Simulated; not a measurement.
Given this structure:

```yaml
crystal:
  lattice:
    - [5.42020, 0.00000, 0.00000]
    - [0.00000, 5.42020, 0.00000]
    - [0.00000, 0.00000, 5.42020]
  atoms:
    - { symbol: Cu, position: [0.00000, 0.00000, 0.00000] }
    - { symbol: Cl, position: [0.25000, 0.25000, 0.25000] }
    - { symbol: Cu, position: [0.00000, 0.50000, 0.50000] }
    - { symbol: Cl, position: [0.25000, 0.75000, 0.75000] }
    - { symbol: Cu, position: [0.50000, 0.00000, 0.50000] }
    - { symbol: Cl, position: [0.75000, 0.25000, 0.75000] }
    - { symbol: Cu, position: [0.50000, 0.50000, 0.00000] }
    - { symbol: Cl, position: [0.75000, 0.75000, 0.25000] }
```

Give a crystallographic description of this input.

Chemical formula CuCl. The lattice is face-centred cubic and the space group F-43m (No. 216). Prototype: zinc blende (sphalerite type). The cell has 8 atoms, namely 4 Cu, 4 Cl. About every Cu there are four Cl in a tetrahedral arrangement at 2.35 Å. Around each Cl lie four Cu in a tetrahedral arrangement at 2.35 Å. The bonds build a three-dimensional framework.

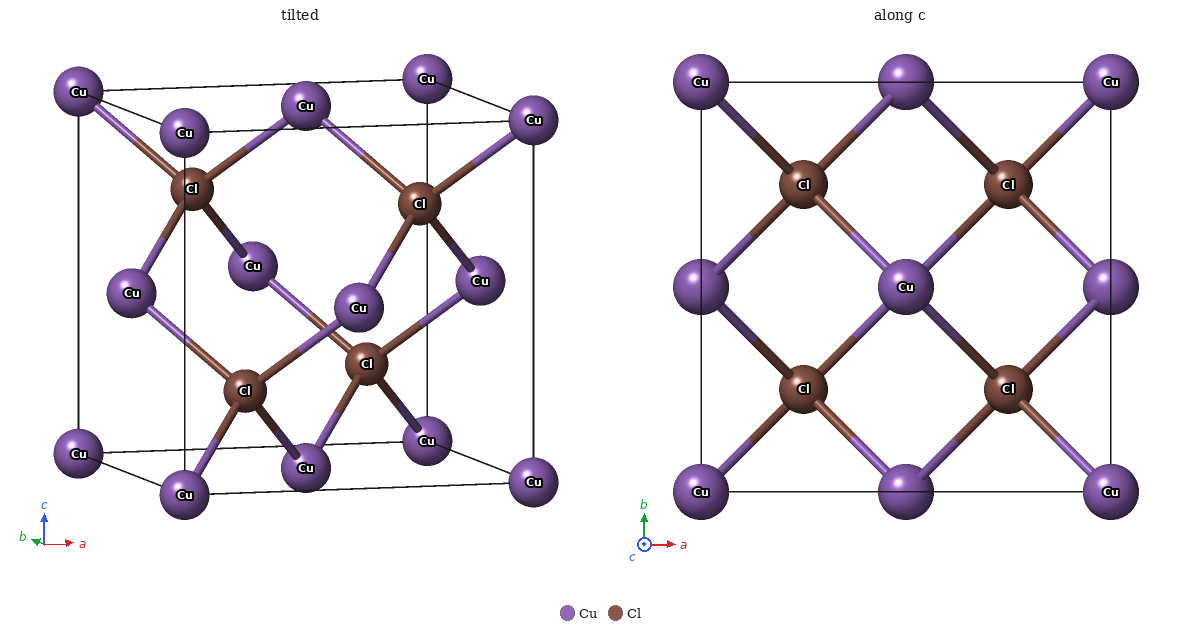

Ball-and-stick representation of a periodic structure, projected slightly off an axis and along the c axis. Thin lines show the conventional unit cell, with boundary atoms drawn in all their periodic places. Colours: copper purple, chlorine brown.

The cell started as a structure as deposited in the Crystallography Open Database. Earlier steps of the study may have refined or changed the cell and positions. A calculation with the program used it as input.

Timing: the run behind this (2 atoms in its input) took 48 s (wall time) on one thread (processor not recorded). The program was a development build.
